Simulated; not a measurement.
# Sr$_{2}$Ti$_{3}$O$_{8}$: geometry relaxation (part 3 of 3)

The same run, continued: Sr$_{2}$Ti$_{3}$O$_{8}$ (slab, 26 atoms in the cell); DFT PBEsol, scalar-relativistic, plane waves, PAW, no spin polarisation; cutoff 420 eV, 5×5×1 k-mesh, Gaussian smearing of 0.05 eV. The structure derives from an entry of the Crystallography Open Database. It belongs to a series of runs on one base structure; here: (1 1 0) slab, atoms relaxed.

Trajectory as extended XYZ, continued
```
26
Lattice="5.5043 0.0000 0.0000 0.0344 5.5042 0.0000 0.0000 0.0000 23.1424" Properties=species:S:1:pos:R:3:forces:R:3 step=2 energy=-37824.16474
O     4.1369    1.3761    7.5210    0.0000   0.0000  -0.0527
Ti    2.7835    2.7379    7.7534    0.2813  -0.2831   1.2214
Ti   -0.0141    0.0142    7.7534   -0.2813   0.2831   1.2214
O     1.3847    1.3761    7.6862    0.0000   0.0000  -0.1160
O     4.1541    4.1282    7.6862    0.0000   0.0000  -0.1160
O     1.4019    4.1282    7.8235    0.0000   0.0000  -0.2980
Sr    0.0200    2.7549    9.4349    0.0120   0.0119   0.8251
Sr    2.7494   -0.0028    9.4349   -0.0120  -0.0119   0.8251
O     2.9097    2.6109    9.6457   -0.0845   0.0851  -1.8863
O     5.3640    0.1412    9.6457    0.0845  -0.0851  -1.8863
O     1.4019    4.1282   11.3640    0.0000   0.0000  -0.1434
Ti    0.0000    0.0000   11.5712    0.0000   0.0000   0.0000
Ti    2.7694    2.7521   11.5712    0.0000   0.0000   0.0000
O     4.1541    4.1282   11.5712    0.0000   0.0000   0.0000
O     1.3847    1.3761   11.5712    0.0000   0.0000   0.0000
O     4.1369    1.3761   11.7784    0.0000   0.0000   0.1434
Sr    2.7550    0.0028   13.7076    0.0120   0.0119  -0.8251
Sr    0.0144    2.7493   13.7076   -0.0120  -0.0119  -0.8251
O     0.1748    5.3630   13.4967   -0.0845   0.0851   1.8863
O     2.6291    2.8933   13.4967    0.0845  -0.0851   1.8863
O     4.1369    1.3761   15.3189    0.0000   0.0000   0.2980
Ti    2.7553    2.7663   15.3890   -0.2813   0.2831  -1.2214
Ti    0.0141   -0.0142   15.3890    0.2813  -0.2831  -1.2214
O     1.3847    1.3761   15.4562    0.0000   0.0000   0.1160
O     4.1541    4.1282   15.4562    0.0000   0.0000   0.1160
O     1.4019    4.1282   15.6214    0.0000   0.0000   0.0527
26
Lattice="5.5043 0.0000 0.0000 0.0344 5.5042 0.0000 0.0000 0.0000 23.1424" Properties=species:S:1:pos:R:3:forces:R:3 step=3 energy=-37823.75444 accepted=F
O     4.1369    1.3761    7.6294    0.0000   0.0000  -0.1144
Ti    2.7998    2.7216    7.8762   -0.3613   0.3636  -3.0943
Ti   -0.0304    0.0306    7.8762    0.3613  -0.3636  -3.0943
O     1.3847    1.3761    7.7853    0.0000   0.0000   0.0766
O     4.1541    4.1282    7.7853    0.0000   0.0000   0.0766
O     1.4019    4.1282    7.9028    0.0000   0.0000   0.0976
Sr    0.0233    2.7581    9.5221    0.0851   0.0846  -0.3556
Sr    2.7461   -0.0060    9.5221   -0.0851  -0.0846  -0.3556
O     2.9066    2.6141    9.5848    0.0648  -0.0652   3.7191
O     5.3672    0.1380    9.5848   -0.0648   0.0652   3.7191
O     1.4019    4.1282   11.3731    0.0000   0.0000   0.0387
Ti    0.0000    0.0000   11.5712    0.0000   0.0000   0.0000
Ti    2.7694    2.7521   11.5712    0.0000   0.0000   0.0000
O     4.1541    4.1282   11.5712    0.0000   0.0000   0.0000
O     1.3847    1.3761   11.5712    0.0000   0.0000   0.0000
O     4.1369    1.3761   11.7693    0.0000   0.0000  -0.0387
Sr    2.7582    0.0060   13.6203    0.0851   0.0846   0.3556
Sr    0.0112    2.7461   13.6203   -0.0851  -0.0846   0.3556
O     0.1716    5.3662   13.5576    0.0648  -0.0652  -3.7191
O     2.6322    2.8901   13.5576   -0.0648   0.0652  -3.7191
O     4.1369    1.3761   15.2396    0.0000   0.0000  -0.0976
Ti    2.7390    2.7827   15.2662    0.3613  -0.3636   3.0943
Ti    0.0304   -0.0306   15.2662   -0.3613   0.3636   3.0943
O     1.3847    1.3761   15.3571    0.0000   0.0000  -0.0766
O     4.1541    4.1282   15.3571    0.0000   0.0000  -0.0766
O     1.4019    4.1282   15.5130    0.0000   0.0000   0.1144
26
Lattice="5.5043 0.0000 0.0000 0.0344 5.5042 0.0000 0.0000 0.0000 23.1424" Properties=species:S:1:pos:R:3:forces:R:3 step=4 energy=-37824.48052
O     4.1369    1.3761    7.5499    0.0000   0.0000  -0.0360
Ti    2.7905    2.7309    7.7891    0.0585  -0.0589   0.0878
Ti   -0.0211    0.0212    7.7891   -0.0585   0.0589   0.0878
O     1.3847    1.3761    7.7167    0.0000   0.0000  -0.0075
O     4.1541    4.1282    7.7167    0.0000   0.0000  -0.0075
O     1.4019    4.1282    7.8434    0.0000   0.0000  -0.1012
Sr    0.0262    2.7611    9.4959    0.0189   0.0188   0.1285
Sr    2.7431   -0.0090    9.4959   -0.0189  -0.0188   0.1285
O     2.9054    2.6152    9.6183   -0.0397   0.0400   0.0059
O     5.3683    0.1369    9.6183    0.0397  -0.0400   0.0059
O     1.4019    4.1282   11.3663    0.0000   0.0000  -0.0235
Ti    0.0000    0.0000   11.5712    0.0000   0.0000   0.0000
Ti    2.7694    2.7521   11.5712    0.0000   0.0000   0.0000
O     4.1541    4.1282   11.5712    0.0000   0.0000   0.0000
O     1.3847    1.3761   11.5712    0.0000   0.0000   0.0000
O     4.1369    1.3761   11.7761    0.0000   0.0000   0.0235
Sr    2.7612    0.0090   13.6465    0.0189   0.0188  -0.1285
Sr    0.0082    2.7432   13.6465   -0.0189  -0.0188  -0.1285
O     0.1705    5.3674   13.5242   -0.0397   0.0400  -0.0059
O     2.6334    2.8890   13.5242    0.0397  -0.0400  -0.0059
O     4.1369    1.3761   15.2991    0.0000   0.0000   0.1012
Ti    2.7483    2.7734   15.3533   -0.0585   0.0589  -0.0878
Ti    0.0211   -0.0212   15.3533    0.0585  -0.0589  -0.0878
O     1.3847    1.3761   15.4257    0.0000   0.0000   0.0075
O     4.1541    4.1282   15.4257    0.0000   0.0000   0.0075
O     1.4019    4.1282   15.5925    0.0000   0.0000   0.0360
26
Lattice="5.5043 0.0000 0.0000 0.0344 5.5042 0.0000 0.0000 0.0000 23.1424" Properties=species:S:1:pos:R:3:forces:R:3 step=5 energy=-37824.49117
O     4.1369    1.3761    7.5765    0.0000   0.0000  -0.0156
Ti    2.7888    2.7326    7.7950    0.0121  -0.0122  -0.0065
Ti   -0.0194    0.0196    7.7950   -0.0121   0.0122  -0.0065
O     1.3847    1.3761    7.7241    0.0000   0.0000   0.0175
O     4.1541    4.1282    7.7241    0.0000   0.0000   0.0175
O     1.4019    4.1282    7.8158    0.0000   0.0000  -0.0142
Sr    0.0295    2.7643    9.5128   -0.0036  -0.0036   0.0224
Sr    2.7399   -0.0122    9.5128    0.0036   0.0036   0.0224
O     2.8811    2.6397    9.6243   -0.0070   0.0070   0.0055
O     5.3927    0.1124    9.6243    0.0070  -0.0070   0.0055
O     1.4019    4.1282   11.3988    0.0000   0.0000  -0.0223
Ti    0.0000    0.0000   11.5712    0.0000   0.0000   0.0000
Ti    2.7694    2.7521   11.5712    0.0000   0.0000   0.0000
O     4.1541    4.1282   11.5712    0.0000   0.0000   0.0000
O     1.3847    1.3761   11.5712    0.0000   0.0000   0.0000
O     4.1369    1.3761   11.7437    0.0000   0.0000   0.0223
Sr    2.7644    0.0122   13.6296   -0.0036  -0.0036  -0.0224
Sr    0.0050    2.7399   13.6296    0.0036   0.0036  -0.0224
O     0.1461    5.3918   13.5181   -0.0070   0.0070  -0.0055
O     2.6577    2.8645   13.5181    0.0070  -0.0070  -0.0055
O     4.1369    1.3761   15.3266    0.0000   0.0000   0.0142
Ti    2.7500    2.7717   15.3474   -0.0121   0.0122   0.0065
Ti    0.0194   -0.0196   15.3474    0.0121  -0.0122   0.0065
O     1.3847    1.3761   15.4183    0.0000   0.0000  -0.0175
O     4.1541    4.1282   15.4183    0.0000   0.0000  -0.0175
O     1.4019    4.1282   15.5660    0.0000   0.0000   0.0156
26
Lattice="5.5043 0.0000 0.0000 0.0344 5.5042 0.0000 0.0000 0.0000 23.1424" Properties=species:S:1:pos:R:3:forces:R:3 step=6 energy=-37824.49203
O     4.1369    1.3761    7.5679    0.0000   0.0000  -0.0045
Ti    2.7902    2.7311    7.7967   -0.0017   0.0017   0.0027
Ti   -0.0209    0.0210    7.7967    0.0017  -0.0017   0.0027
O     1.3847    1.3761    7.7328    0.0000   0.0000   0.0011
O     4.1541    4.1282    7.7328    0.0000   0.0000   0.0011
O     1.4019    4.1282    7.8172    0.0000   0.0000  -0.0080
Sr    0.0308    2.7656    9.5172   -0.0032  -0.0032   0.0035
Sr    2.7386   -0.0135    9.5172    0.0032   0.0032   0.0035
O     2.8850    2.6358    9.6263    0.0023  -0.0023  -0.0025
O     5.3887    0.1163    9.6263   -0.0023   0.0023  -0.0025
O     1.4019    4.1282   11.3894    0.0000   0.0000  -0.0012
Ti    0.0000    0.0000   11.5712    0.0000   0.0000   0.0000
Ti    2.7694    2.7521   11.5712    0.0000   0.0000   0.0000
O     4.1541    4.1282   11.5712    0.0000   0.0000   0.0000
O     1.3847    1.3761   11.5712    0.0000   0.0000   0.0000
O     4.1369    1.3761   11.7531    0.0000   0.0000   0.0012
Sr    2.7658    0.0135   13.6252   -0.0032  -0.0032  -0.0034
Sr    0.0036    2.7386   13.6252    0.0032   0.0032  -0.0034
O     0.1501    5.3879   13.5161    0.0023  -0.0023   0.0025
O     2.6538    2.8685   13.5161   -0.0023   0.0023   0.0025
O     4.1369    1.3761   15.3252    0.0000   0.0000   0.0080
Ti    2.7485    2.7731   15.3457    0.0017  -0.0017  -0.0027
Ti    0.0209   -0.0210   15.3457   -0.0017   0.0017  -0.0027
O     1.3847    1.3761   15.4096    0.0000   0.0000  -0.0011
O     4.1541    4.1282   15.4096    0.0000   0.0000  -0.0011
O     1.4019    4.1282   15.5746    0.0000   0.0000   0.0045
```

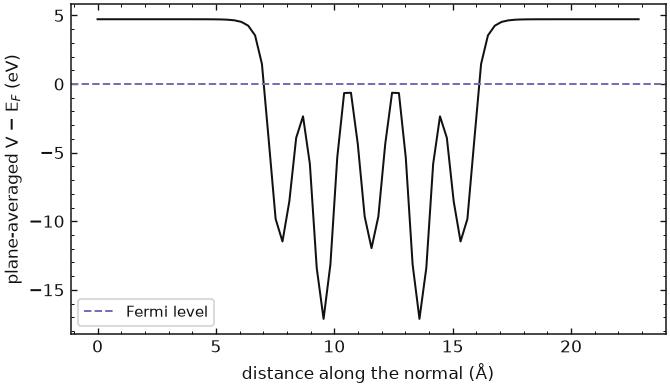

Figure 1. Plane average of the electrostatic potential energy of an electron across the cell, from the Fermi level. The vacuum level lies 4.72 eV above the Fermi level.

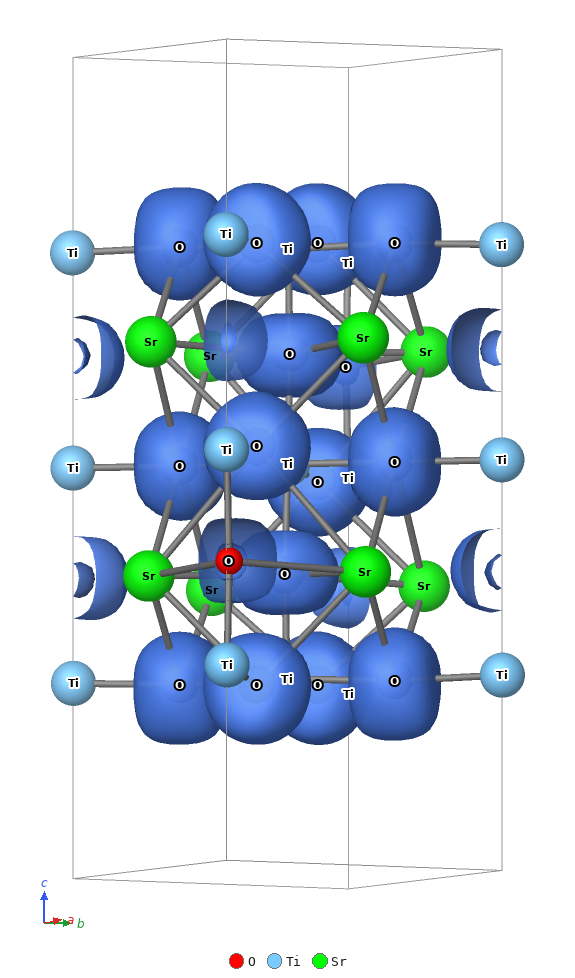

Figure 2. Isosurface of the electron localisation function at 0.65 (blue), seen at an oblique angle. Only the valence region is drawn (cores and ρ < 0.01 e/Å³ removed). Sticks mark near contacts. Along the contacts the grid gives the following. Ti–O (1.83 Å): the ELF is about 0.30 at the midpoint. Sr–O (2.57 Å): the ELF is about 0.10 at the midpoint (a contact without a shared pair). The fields are those of the smooth PAW valence density.

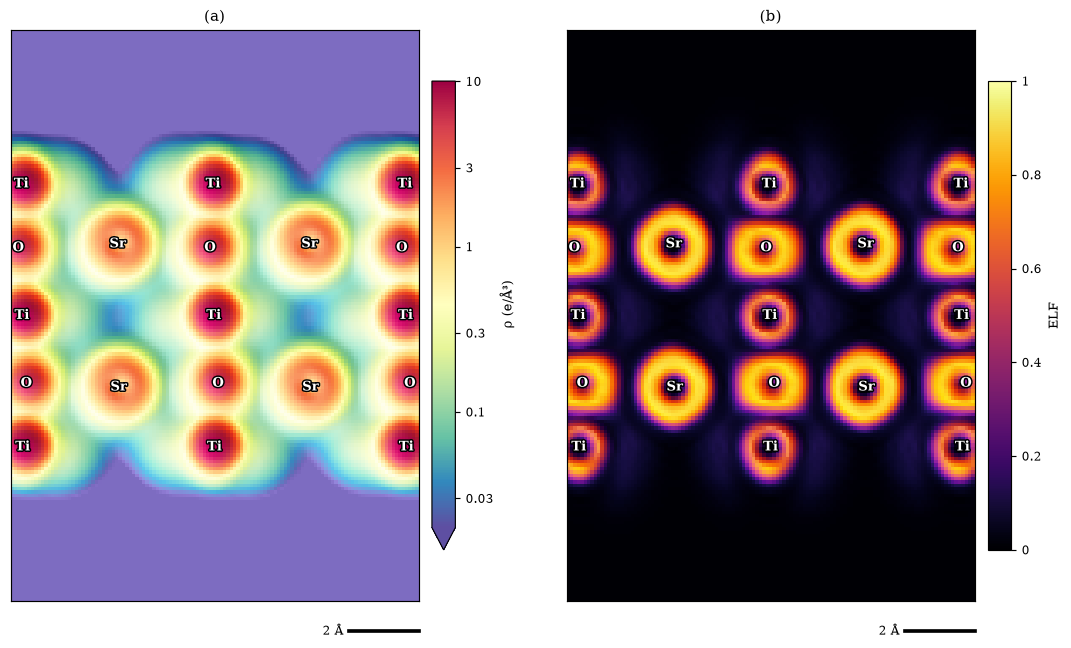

Figure 3. (a) valence charge density (pseudo); (b) electron localisation function on the (100) plane of the calculation cell, a cut from vacuum to vacuum. Atoms in the plane: Ti, Sr and O. Ti–O (1.83 Å): ρ at the midpoint is about 0.97 e/Å³; the ELF is about 0.30 at the midpoint. Ti–O (1.95 Å): ρ at the midpoint is about 0.7 e/Å³; the ELF is about 0.20 at the midpoint. Sr–O (2.66 Å): ρ is about 0.19 e/Å³ halfway; the ELF is about 0.05 at the midpoint (a largely ionic contact). The density dies away to nearly zero in the vacuum. The strong features right at Ti and Sr lie inside the PAW spheres (semicore, d or f shells) and say nothing about bonding.

Summary

```csv
quantity,value
outcome,converged
electrons treated,208
free energy,−37824.4920 eV
"vacuum level above the Fermi level, top face",4.72 eV
"vacuum level above the Fermi level, bottom face",4.72 eV
Fermi energy,1.906 eV
gap on the k-point mesh,1.19 eV
final volume,701.15 Å³
vacuum level above the Fermi level (upper face),4.72 eV
largest force (length of the vector) at the end,0.008 eV/Å
wall time,1.8 min (CPU time 7.2 min)
peak memory,2.3 GiB
```

Remarks

Warnings of the run: the exchange-correlation potential is rough where the density is thin.

Hardware: 4 threads of Intel Xeon 6975P-C (Granite Rapids). The host was shared with other jobs. The program was a development build.
